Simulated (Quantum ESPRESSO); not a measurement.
# Run report: ZrO$_{2}$, band-structure run (part 1 of 3)

- system: ZrO$_{2}$ (12 atoms in the cell)
- method: Kohn-Sham DFT of a periodic cell, PBE, SSSP 1.3 efficiency PBE, no spin polarisation (Quantum ESPRESSO 7.5)

The structure derives from an entry of the Crystallography Open Database.

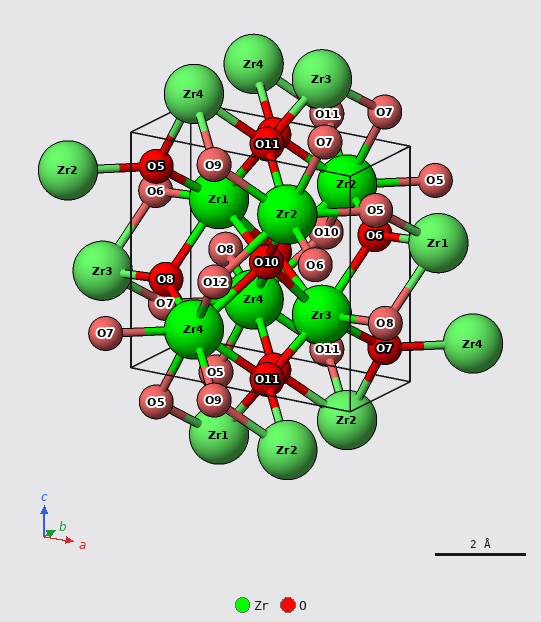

Figure 1. The structure as given in the input (ball-and-stick view of the cell of the calculation, seen slightly off an axis; neighbours outside the cell are drawn fainter; atoms are numbered from 1 in the order of the input).

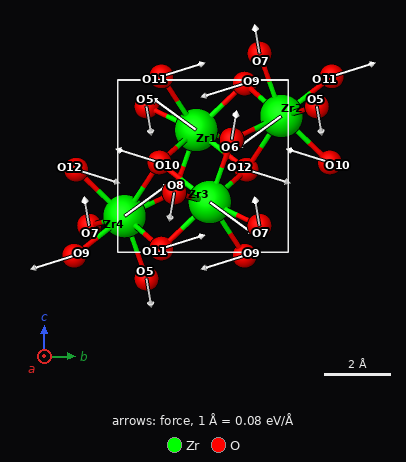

Figure 2. Forces on the atoms as white arrows (ball-and-stick view of the cell of the calculation, along the a axis; bonded neighbours outside the cell are drawn too; atoms are numbered from 1 in the order of the input). The largest act on all 4 Zr atoms (0.14 eV/Å); O9, O10, O11, O12 (0.12 eV/Å); O5, O6, O7, O8 (0.09 eV/Å). The geometry is not a stationary point of this energy.

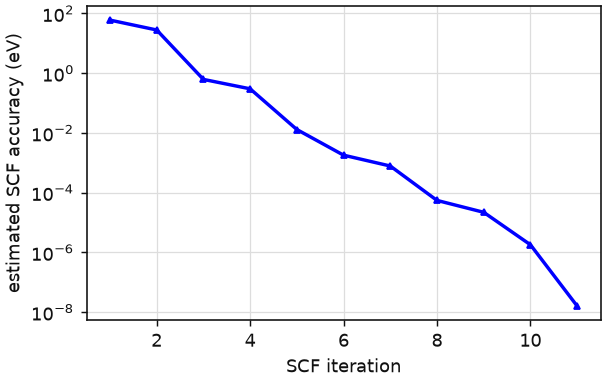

Figure 3. Convergence of the self-consistent field: estimated SCF accuracy against the iteration. The field takes 11 iterations in all.

The input and output of the run follow.

**Input file**
```
&CONTROL
  calculation = 'scf'
  prefix = 'pwscf'
  outdir = './tmp'
  pseudo_dir = './pseudo'
  tprnfor = .true.
  tstress = .true.
  disk_io = 'low'
/
&SYSTEM
  ibrav = 0
  A = 5.1487
  nat = 12
  ntyp = 2
  ecutwfc = 55
  ecutrho = 440
  nbnd = 62
  occupations = 'smearing'
  smearing = 'fd'
  degauss = 0.00367493
/
&ELECTRONS
  conv_thr = 2.4d-09
  electron_maxstep = 120
  mixing_beta = 0.5
/
ATOMIC_SPECIES
Zr    91.2240 Zr_pbe_v1.uspp.F.UPF
O     15.9990 O.pbe-n-kjpaw_psl.0.1.UPF
CELL_PARAMETERS alat
   1.0000000000    0.0000000000    0.0000000000
   0.0000000000    1.0104103949    0.0000000000
  -0.1646555061    0.0000000000    1.0206768222
ATOMIC_POSITIONS alat
Zr     0.1594592462    0.4650919048    0.7236598669
Zr     0.5935574947    0.9702971022    0.8073553664
Zr     0.6758852477    0.5453184901    0.2970169553
Zr     0.2417869992    0.0401132927    0.2133214558
O     -0.0699479548    0.1702541515    0.8637987946
O      0.8229646957    0.6754593490    0.6672164387
O      0.9052924487    0.8401562433    0.1568780276
O      0.0123797982    0.3349510459    0.3534603835
O      0.2877693285    0.7518463748    0.9994467443
O      0.4652474124    0.2466411774    0.5315684890
O      0.5475751655    0.2585640200    0.0212300779
O      0.3700970815    0.7637692175    0.4891083332
K_POINTS automatic
5 5 5 0 0 0
```

**File bands.in**
```
&CONTROL
  calculation = 'bands'
  prefix = 'pwscf'
  outdir = './tmp'
  pseudo_dir = './pseudo'
  disk_io = 'low'
  verbosity = 'high'
/
&SYSTEM
  ibrav = 0
  A = 5.1487
  nat = 12
  ntyp = 2
  ecutwfc = 55
  ecutrho = 440
  nbnd = 62
  occupations = 'smearing'
  smearing = 'fd'
  degauss = 0.00367493
/
&ELECTRONS
  conv_thr = 1d-08
  electron_maxstep = 120
  mixing_beta = 0.5
  diago_full_acc = .true.
/
ATOMIC_SPECIES
Zr    91.2240 Zr_pbe_v1.uspp.F.UPF
O     15.9990 O.pbe-n-kjpaw_psl.0.1.UPF
CELL_PARAMETERS alat
   1.0000000000    0.0000000000    0.0000000000
   0.0000000000    1.0104103949    0.0000000000
  -0.1646555061    0.0000000000    1.0206768222
ATOMIC_POSITIONS alat
Zr     0.1594592462    0.4650919048    0.7236598669
Zr     0.5935574947    0.9702971022    0.8073553664
Zr     0.6758852477    0.5453184901    0.2970169553
Zr     0.2417869992    0.0401132927    0.2133214558
O     -0.0699479548    0.1702541515    0.8637987946
O      0.8229646957    0.6754593490    0.6672164387
O      0.9052924487    0.8401562433    0.1568780276
O      0.0123797982    0.3349510459    0.3534603835
O      0.2877693285    0.7518463748    0.9994467443
O      0.4652474124    0.2466411774    0.5315684890
O      0.5475751655    0.2585640200    0.0212300779
O      0.3700970815    0.7637692175    0.4891083332
K_POINTS crystal
60
 0.0000000000  0.0000000000  0.0000000000 1
 0.0000000000  0.0000000000  0.0833333333 1
 0.0000000000  0.0000000000  0.1666666667 1
 0.0000000000  0.0000000000  0.2500000000 1
 0.0000000000  0.0000000000  0.3333333333 1
 0.0000000000  0.0000000000  0.4166666667 1
 0.0000000000  0.0000000000  0.5000000000 1
-0.0867972206  0.0000000000  0.5142916403 1
-0.1735944412  0.0000000000  0.5285832806 1
-0.2603916618  0.0000000000  0.5428749209 1
-0.3471888824  0.0000000000  0.5571665611 1
-0.4339861030  0.0000000000  0.5714582014 1
-0.5000000000  0.0000000000  0.5000000000 1
-0.5000000000  0.0833333333  0.5000000000 1
-0.5000000000  0.1666666667  0.5000000000 1
-0.5000000000  0.2500000000  0.5000000000 1
-0.5000000000  0.3333333333  0.5000000000 1
-0.5000000000  0.4166666667  0.5000000000 1
-0.5000000000  0.5000000000  0.5000000000 1
-0.5660138970  0.5000000000  0.4285417986 1
-0.5528111176  0.5000000000  0.3428334389 1
-0.5396083382  0.5000000000  0.2571250791 1
-0.5264055588  0.5000000000  0.1714167194 1
-0.5132027794  0.5000000000  0.0857083597 1
-0.5000000000  0.5000000000  0.0000000000 1
-0.5000000000  0.4285714286  0.0000000000 1
-0.5000000000  0.3571428571  0.0000000000 1
-0.5000000000  0.2857142857  0.0000000000 1
-0.5000000000  0.2142857143  0.0000000000 1
-0.5000000000  0.1428571429  0.0000000000 1
-0.5000000000  0.0714285714  0.0000000000 1
-0.5000000000  0.0000000000  0.0000000000 1
-0.5110023162  0.0000000000  0.0714236331 1
-0.5220046323  0.0000000000  0.1428472662 1
-0.5330069485  0.0000000000  0.2142708993 1
-0.5440092647  0.0000000000  0.2856945324 1
-0.5550115808  0.0000000000  0.3571181655 1
-0.5660138970  0.0000000000  0.4285417986 1
-0.4339861030  0.5000000000  0.5714582014 1
-0.3616550858  0.5000000000  0.5595485012 1
-0.2893240687  0.5000000000  0.5476388009 1
-0.2169930515  0.5000000000  0.5357291007 1
-0.1446620343  0.5000000000  0.5238194005 1
-0.0723310172  0.5000000000  0.5119097002 1
 0.0000000000  0.5000000000  0.5000000000 1
 0.0000000000  0.5000000000  0.4285714286 1
 0.0000000000  0.5000000000  0.3571428571 1
 0.0000000000  0.5000000000  0.2857142857 1
 0.0000000000  0.5000000000  0.2142857143 1
 0.0000000000  0.5000000000  0.1428571429 1
 0.0000000000  0.5000000000  0.0714285714 1
 0.0000000000  0.5000000000  0.0000000000 1
 0.0000000000  0.0000000000  0.5000000000 1
 0.0000000000  0.0714285714  0.5000000000 1
 0.0000000000  0.1428571429  0.5000000000 1
 0.0000000000  0.2142857143  0.5000000000 1
 0.0000000000  0.2857142857  0.5000000000 1
 0.0000000000  0.3571428571  0.5000000000 1
 0.0000000000  0.4285714286  0.5000000000 1
 0.0000000000  0.5000000000  0.5000000000 1
```

Command:
```bash
OMP_NUM_THREADS=1 mpirun -n 2 pw.x -nk 2 -in pw.in > pw.out
OMP_NUM_THREADS=1 mpirun -n 2 pw.x -nk 2 -in bands.in > bands.out
```

**Log**
```
This program is part of the open-source Quantum ESPRESSO suite
     for quantum simulation of materials; please cite
         "P. Giannozzi et al., J. Phys.:Condens. Matter 21 395502 (2009);
         "P. Giannozzi et al., J. Phys.:Condens. Matter 29 465901 (2017);
         "P. Giannozzi et al., J. Chem. Phys. 152 154105 (2020);
          URL
     in publications or presentations arising from this work. More details at

     file O.pbe-n-kjpaw_psl.0.1.UPF: wavefunction(s)  2P renormalized
     Message from routine setup:
     using ibrav=0 with symmetry is DISCOURAGED, use correct ibrav instead

     K-points division:     npool     =       2
     Subspace diagonalization in iterative solution of the eigenvalue problem:
     a serial algorithm will be used

     G-vector sticks info
     --------------------
     sticks:   dense  smooth     PW     G-vecs:    dense   smooth      PW
     Sum        3349    1675    481               148037    52381    7899

     Using Slab Decomposition

     bravais-lattice index     =            0
     lattice parameter (alat)  =       9.7296  a.u.
     unit-cell volume          =     949.8946 (a.u.)^3
     number of atoms/cell      =           12
     number of atomic types    =            2
     number of electrons       =        96.00
     number of Kohn-Sham states=           62
     kinetic-energy cutoff     =      55.0000  Ry
     charge density cutoff     =     440.0000  Ry
     scf convergence threshold =      2.4E-09
     mixing beta               =       0.5000
     number of iterations used =            8  plain     mixing
     Exchange-correlation= SLA  PW   PBX  PBC
                           (   1   4   3   4   0   0   0)

     celldm(1)=   9.729633  celldm(2)=   0.000000  celldm(3)=   0.000000
     celldm(4)=   0.000000  celldm(5)=   0.000000  celldm(6)=   0.000000

     crystal axes: (cart. coord. in units of alat)
               a(1) = (   1.000000   0.000000   0.000000 )
               a(2) = (   0.000000   1.010410   0.000000 )
               a(3) = (  -0.164656   0.000000   1.020677 )

     reciprocal axes: (cart. coord. in units 2 pi/alat)
               b(1) = (  1.000000 -0.000000  0.161320 )
               b(2) = (  0.000000  0.989697 -0.000000 )
               b(3) = (  0.000000  0.000000  0.979742 )

     PseudoPot. # 1 for Zr read from file:
     Zr_pbe_v1.uspp.F.UPF
     Pseudo is Ultrasoft + core correction, Zval = 12.0
     Generated by new atomic code, or converted to UPF format
     Using radial grid of  887 points,  6 beta functions with:
                l(1) =   0
                l(2) =   0
                l(3) =   1
                l(4) =   1
                l(5) =   2
                l(6) =   2
     Q(r) pseudized with  6 coefficients,  rinner =    1.200   1.200   1.200
                                                       1.200   1.200

     PseudoPot. # 2 for O  read from file:
     O.pbe-n-kjpaw_psl.0.1.UPF
     Pseudo is Projector augmented-wave + core cor, Zval =  6.0
     Generated using "atomic" code by A. Dal Corso  v.5.0.99 svn rev. 10869
     Shape of augmentation charge: BESSEL
     Using radial grid of 1095 points,  4 beta functions with:
                l(1) =   0
                l(2) =   0
                l(3) =   1
                l(4) =   1
     Q(r) pseudized with 0 coefficients

     atomic species   valence    mass     pseudopotential
     Zr               12.00    91.22400     Zr( 1.00)
     O                 6.00    15.99900     O ( 1.00)

      4 Sym. Ops., with inversion, found ( 2 have fractional translation)

   Cartesian axes

     site n.     atom                  positions (alat units)
         1        Zr     tau(   1) = (   0.1594592   0.4650919   0.7236599  )
         2        Zr     tau(   2) = (   0.5935575   0.9702971   0.8073554  )
         3        Zr     tau(   3) = (   0.6758852   0.5453185   0.2970170  )
         4        Zr     tau(   4) = (   0.2417870   0.0401133   0.2133215  )
         5        O      tau(   5) = (  -0.0699480   0.1702542   0.8637988  )
         6        O      tau(   6) = (   0.8229647   0.6754593   0.6672164  )
         7        O      tau(   7) = (   0.9052924   0.8401562   0.1568780  )
         8        O      tau(   8) = (   0.0123798   0.3349510   0.3534604  )
         9        O      tau(   9) = (   0.2877693   0.7518464   0.9994467  )
        10        O      tau(  10) = (   0.4652474   0.2466412   0.5315685  )
        11        O      tau(  11) = (   0.5475752   0.2585640   0.0212301  )
        12        O      tau(  12) = (   0.3700971   0.7637692   0.4891083  )

     number of k points=    39  Fermi-Dirac smearing, width (Ry)=  0.0037
                       cart. coord. in units 2pi/alat
        k(    1) = (   0.0000000   0.0000000   0.0000000), wk =   0.0160000
        k(    2) = (   0.0000000   0.0000000   0.1959484), wk =   0.0320000
        k(    3) = (   0.0000000   0.0000000   0.3918968), wk =   0.0320000
        k(    4) = (   0.0000000   0.1979394   0.0000000), wk =   0.0320000
        k(    5) = (   0.0000000   0.1979394   0.1959484), wk =   0.0640000
        k(    6) = (   0.0000000   0.1979394   0.3918968), wk =   0.0640000
        k(    7) = (   0.0000000   0.3958787   0.0000000), wk =   0.0320000
        k(    8) = (   0.0000000   0.3958787   0.1959484), wk =   0.0640000
        k(    9) = (   0.0000000   0.3958787   0.3918968), wk =   0.0640000
        k(   10) = (   0.2000000   0.0000000   0.0322640), wk =   0.0320000
        k(   11) = (   0.2000000   0.0000000   0.2282124), wk =   0.0320000
        k(   12) = (   0.2000000   0.0000000   0.4241608), wk =   0.0320000
        k(   13) = (   0.2000000   0.0000000  -0.3596328), wk =   0.0320000
        k(   14) = (   0.2000000   0.0000000  -0.1636844), wk =   0.0320000
        k(   15) = (   0.2000000   0.1979394   0.0322640), wk =   0.0640000
        k(   16) = (   0.2000000   0.1979394   0.2282124), wk =   0.0640000
        k(   17) = (   0.2000000   0.1979394   0.4241608), wk =   0.0640000
        k(   18) = (   0.2000000   0.1979394  -0.3596328), wk =   0.0640000
        k(   19) = (   0.2000000   0.1979394  -0.1636844), wk =   0.0640000
        k(   20) = (   0.2000000   0.3958787   0.0322640), wk =   0.0640000
        k(   21) = (   0.2000000   0.3958787   0.2282124), wk =   0.0640000
        k(   22) = (   0.2000000   0.3958787   0.4241608), wk =   0.0640000
        k(   23) = (   0.2000000   0.3958787  -0.3596328), wk =   0.0640000
        k(   24) = (   0.2000000   0.3958787  -0.1636844), wk =   0.0640000
        k(   25) = (   0.4000000   0.0000000   0.0645280), wk =   0.0320000
        k(   26) = (   0.4000000   0.0000000   0.2604764), wk =   0.0320000
        k(   27) = (   0.4000000   0.0000000   0.4564248), wk =   0.0320000
        k(   28) = (   0.4000000   0.0000000  -0.3273689), wk =   0.0320000
        k(   29) = (   0.4000000   0.0000000  -0.1314204), wk =   0.0320000
        k(   30) = (   0.4000000   0.1979394   0.0645280), wk =   0.0640000
        k(   31) = (   0.4000000   0.1979394   0.2604764), wk =   0.0640000
        k(   32) = (   0.4000000   0.1979394   0.4564248), wk =   0.0640000
        k(   33) = (   0.4000000   0.1979394  -0.3273689), wk =   0.0640000
        k(   34) = (   0.4000000   0.1979394  -0.1314204), wk =   0.0640000
        k(   35) = (   0.4000000   0.3958787   0.0645280), wk =   0.0640000
        k(   36) = (   0.4000000   0.3958787   0.2604764), wk =   0.0640000
        k(   37) = (   0.4000000   0.3958787   0.4564248), wk =   0.0640000
        k(   38) = (   0.4000000   0.3958787  -0.3273689), wk =   0.0640000
        k(   39) = (   0.4000000   0.3958787  -0.1314204), wk =   0.0640000

     Dense  grid:   148037 G-vectors     FFT dimensions: (  72,  72,  72)

     Smooth grid:    52381 G-vectors     FFT dimensions: (  45,  48,  48)

     Check: negative core charge=   -0.000001

     Initial potential from superposition of free atoms

     starting charge      95.9914, renormalised to      96.0000

     negative rho (up, down):  2.430E-01 0.000E+00
     Starting wfcs are   84 randomized atomic wfcs
     Checking if some PAW data can be deallocated...

     Self-consistent Calculation

     iteration #  1     ecut=    55.00 Ry     beta= 0.50
     Davidson diagonalization with overlap
     ethr =  1.00E-02,  avg # of iterations =  2.0

     negative rho (up, down):  2.506E-01 0.000E+00

     total energy              =    -730.12526733 Ry
     estimated scf accuracy    <       4.39171676 Ry

     iteration #  2     ecut=    55.00 Ry     beta= 0.50
     Davidson diagonalization with overlap
     ethr =  4.57E-03,  avg # of iterations =  3.2

     negative rho (up, down):  2.537E-01 0.000E+00

     total energy              =    -731.41516812 Ry
     estimated scf accuracy    <       2.05850996 Ry

     iteration #  3     ecut=    55.00 Ry     beta= 0.50
     Davidson diagonalization with overlap
     ethr =  2.14E-03,  avg # of iterations =  2.0

     negative rho (up, down):  2.569E-01 0.000E+00

     total energy              =    -731.80398352 Ry
     estimated scf accuracy    <       0.04521835 Ry

     iteration #  4     ecut=    55.00 Ry     beta= 0.50
     Davidson diagonalization with overlap
     ethr =  4.71E-05,  avg # of iterations =  6.0

     negative rho (up, down):  2.601E-01 0.000E+00
```

Cost: the PBE band structure behind this (12 atoms in its input) needed 7.3 min (wall time) on 2 MPI ranks of Arm Neoverse V1. The host was shared with other jobs, which can slow a run.
